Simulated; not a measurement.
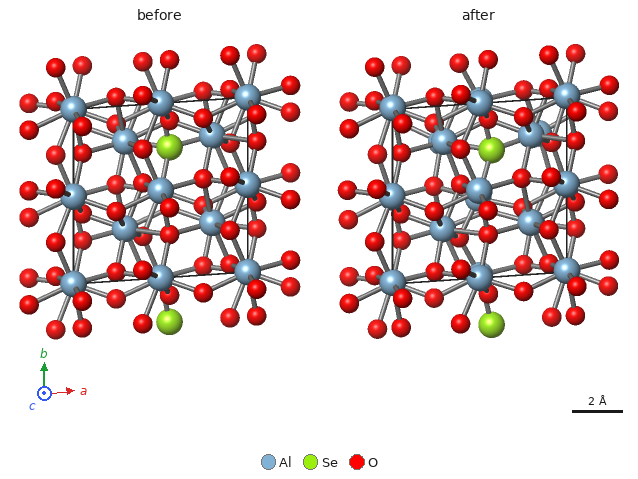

The structure of a defect cell of composition Al₁₆SeO₂₃ before (left) and after (right) a relaxation, at one scale.

The picture is a ball-and-stick view of the cell of the calculation (origin shifted), seen along the c axis.

Computed with DFT PBEsol, scalar-relativistic, plane waves, PAW. (plane-wave cutoff 420 eV; k-point mesh 2 × 2 × 2; occupations gaussian; smearing width 0.02 eV; mesh shifted by (0.5, 0.5, 0.5); no spin polarisation; atoms relaxed in a fixed cell; force threshold 0.03 eV/Å; at most 40 steps)

Describe what moved and what it gained.

Answer. After 4 accepted moves (5 points after the start) the energy has fallen by 5.588 eV per cell of the calculation. The largest force component goes from 10 to 0.022 eV/Å. The line search rejected the trial step at point 3 of the run, counted from 0. The largest moves, 0.35 Å, are those of Al atoms. By element the largest moves are Al 0.35 Å, Se 0.17 Å, O 0.14 Å. The cell doesn't change. Some distances before and after: Al–Se 1.861 → 2.127 Å, Al–Se 1.974 → 2.220 Å, Al–O 1.974 → 1.755 Å, Al–O 1.974 → 2.076 Å. Among the angles between lasting bonds that change: O–Al–O 90.8° → 103.1°, Se–Al–O 101.2° → 89.8°, Al–O–Al 93.7° → 103.5°. Cost: 28 s on 8 threads of Arm Neoverse V1, on a shared host, peak memory 1 GiB.

Limits of the set-up: the periodic images lie only 7.0 Å apart, so the values are limited by the cell's size.
